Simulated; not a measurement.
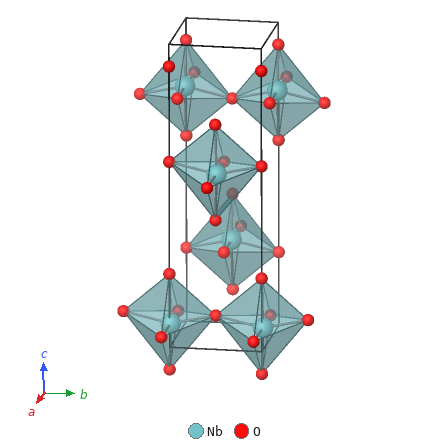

System: Nb₂O₅, space group C2/m (No. 12). The picture shows the cell.

The given structure:
```yaml
crystal:
  lattice:
    - [0.05359, 0.00000, -3.98238]
    - [0.00000, 3.82386, 0.00000]
    - [12.89494, 0.00000, 0.01538]
  atoms:
    - { symbol: Nb, position: [0.06651, 0.00000, 0.78045] }
    - { symbol: Nb, position: [0.06651, 0.50000, 0.28045] }
    - { symbol: Nb, position: [0.93349, 0.00000, 0.07315] }
    - { symbol: Nb, position: [0.93349, 0.50000, 0.57315] }
    - { symbol: O, position: [0.51206, 0.00000, 0.77801] }
    - { symbol: O, position: [0.51206, 0.50000, 0.27801] }
    - { symbol: O, position: [0.48794, 0.00000, 0.07559] }
    - { symbol: O, position: [0.48794, 0.50000, 0.57559] }
    - { symbol: O, position: [0.00000, 0.00000, 0.92680] }
    - { symbol: O, position: [0.00000, 0.50000, 0.42680] }
    - { symbol: O, position: [0.99603, 0.00000, 0.61159] }
    - { symbol: O, position: [0.99603, 0.50000, 0.11159] }
    - { symbol: O, position: [0.00397, 0.00000, 0.24201] }
    - { symbol: O, position: [0.00397, 0.50000, 0.74201] }
```

Computed with an electronic-structure code: rigid slide of a crystal across a plane by tilting cell vector c, one fault a cell, unrelaxed, by plane-wave density functional theory with PAW datasets, free energies less that of the undisturbed cell; scalar-relativistic. Level: r2SCAN, no spin polarisation.

```
          setting                                       value
      wave cutoff                                      500 eV
           k mesh                                       6×6×2
      occupations                                    Gaussian
   smearing width                                     0.05 eV
          k shift                      (0, 0, 0) (mesh steps)
            start                                     relaxed
height of the cut               0 (fraction of cell vector c)
      slip vector  (1, 0) (multiples of cell vectors a and b)
```

Describe the result: the fault energy and shear traction against slip. The slip takes the values 0.0, 0.1, 0.2, 0.3, 0.4, 0.5, 0.6, 0.7, 0.8, 0.9.

The highest fault energy among the points, the barrier to rigid slip along this vector, is 4060 mJ/m² at slip 0.5; no local minimum, hence no metastable fault, shows among the points. The shear traction goes from 0.00 GPa at slip 0.0 to −15.40 GPa at 0.9, not monotonically, with a high of 34.24 GPa at 0.3 and a low of −34.96 GPa at 0.7. The spacing at cut is 1.89 Å.

```json
{"slip (fraction of the slip vector)": "0.0", "fault energy (mJ/m²)": "0.0", "shear traction (GPa)": "0.00"}
{"slip (fraction of the slip vector)": "0.1", "fault energy (mJ/m²)": "231.0", "shear traction (GPa)": "11.38"}
{"slip (fraction of the slip vector)": "0.2", "fault energy (mJ/m²)": "937.4", "shear traction (GPa)": "24.58"}
{"slip (fraction of the slip vector)": "0.3", "fault energy (mJ/m²)": "2149.0", "shear traction (GPa)": "34.24"}
{"slip (fraction of the slip vector)": "0.4", "fault energy (mJ/m²)": "3407.0", "shear traction (GPa)": "25.84"}
{"slip (fraction of the slip vector)": "0.5", "fault energy (mJ/m²)": "4057.7", "shear traction (GPa)": "5.43"}
{"slip (fraction of the slip vector)": "0.6", "fault energy (mJ/m²)": "3758.1", "shear traction (GPa)": "-20.40"}
{"slip (fraction of the slip vector)": "0.7", "fault energy (mJ/m²)": "2589.5", "shear traction (GPa)": "-34.96"}
{"slip (fraction of the slip vector)": "0.8", "fault energy (mJ/m²)": "1228.7", "shear traction (GPa)": "-30.73"}
{"slip (fraction of the slip vector)": "0.9", "fault energy (mJ/m²)": "291.3", "shear traction (GPa)": "-15.40"}
```

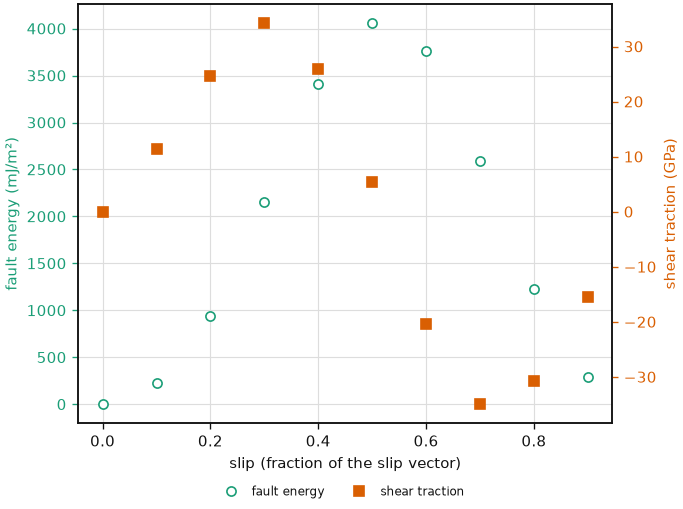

Time and hardware: 10 of the runs behind this (r2SCAN single point; inputs of 14 atoms) took 11 to 20 s of wall time each (median 17 s), on 2 threads of Intel Xeon 6975P-C (Granite Rapids). Launch command: `dft run input.yaml --threads 2 --pin off --max-ram 5120MiB --backend cpu --events-out ev --progress --plain --runs-dir out`. The hosts were shared, so the times are rough. The program was a development build.
